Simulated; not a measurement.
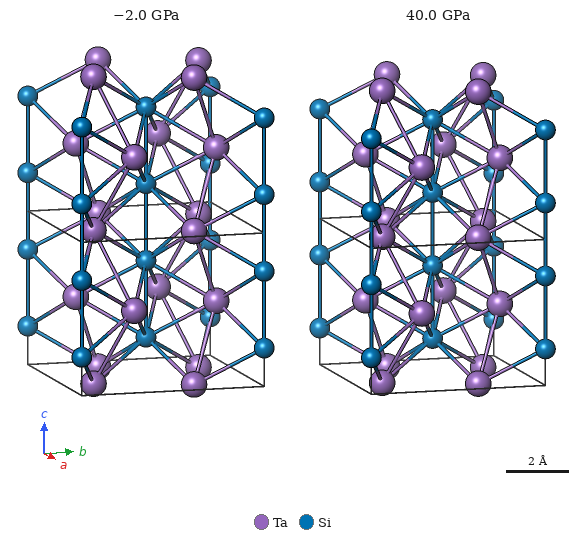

Crystalline Ta$_{2}$Si (set up in I4/mcm), relaxed (cell and atoms) at several target pressures. The picture shows the first and the last member. The picture is a ball-and-stick view of the conventional cell (2 times the calculation's cell), repeated 1 × 1 × 2 with one cell outlined, seen slightly off an axis. Lengths and directions refer to the drawn axes.

Computed with an electronic-structure code: DFT r2SCAN, scalar-relativistic, plane waves, PAW. Settings: plane-wave cutoff 500 eV; k-point mesh 10 × 10 × 10; occupations gaussian; smearing width 0.1 eV; no spin polarisation; cell and atoms relaxed; force threshold 0.008 eV/Å.

```tsv
pressure (GPa)	volume (Å³/atom)	a (Å)	c (Å)
−2.0	16.152	6.186	5.065
0.0	16.010	6.168	5.049
2.0	15.873	6.151	5.033
5.0	15.678	6.127	5.012
10.0	?	?	?
20.0	14.850	6.019	4.919
40.0	13.998	5.904	4.818
```

Question: Fill in the missing row.

Answer: Murnaghan's form V = V₀(1 + B′P/B₀)^(−1/B′), with V₀ = 16.010 Å³ from the row at zero pressure, fits the other rows with B₀ = 231 GPa and B′ = 3.66 (largest miss 0.002 Å³). At 10.0 GPa it gives 16.010 × (1 + 3.66 × 10.0/231)^(−1/3.66) = 15.379 Å³ per atom. The calculation gives 15.377 Å³/atom (a = 6.088 Å, c = 4.978 Å). The estimate is 0.002 Å³/atom too high. From the first member to the last: Ta–Ta 3.242 → 3.076 Å, Ta–Ta 2.863 → 2.705 Å, Ta–Ta 3.272 → 3.130 Å.

The whole series:

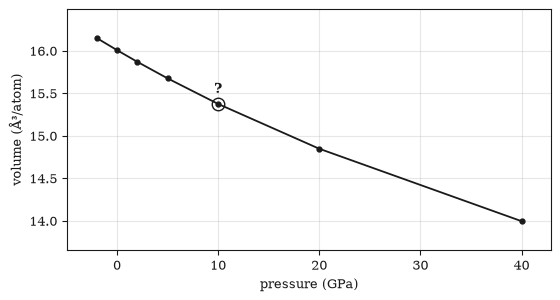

Whether another phase lies lower wasn't checked.

Run times: 7 of the runs behind this (inputs of 6 atoms) took 2.4 to 7 min of wall time each (median 4.9 min), on one thread of Intel Xeon Platinum 8259CL (Skylake/Cascade Lake) or Intel Xeon at 2.5 GHz (Skylake/Cascade Lake). Among them: r2SCAN cell relaxation, 2.4 min. Launch command: `dft run input.yaml --threads 1 --pin off --max-ram 2560MiB --backend cpu --events-out ev --progress --plain --runs-dir out`. The hosts were shared, and the program was a development build.
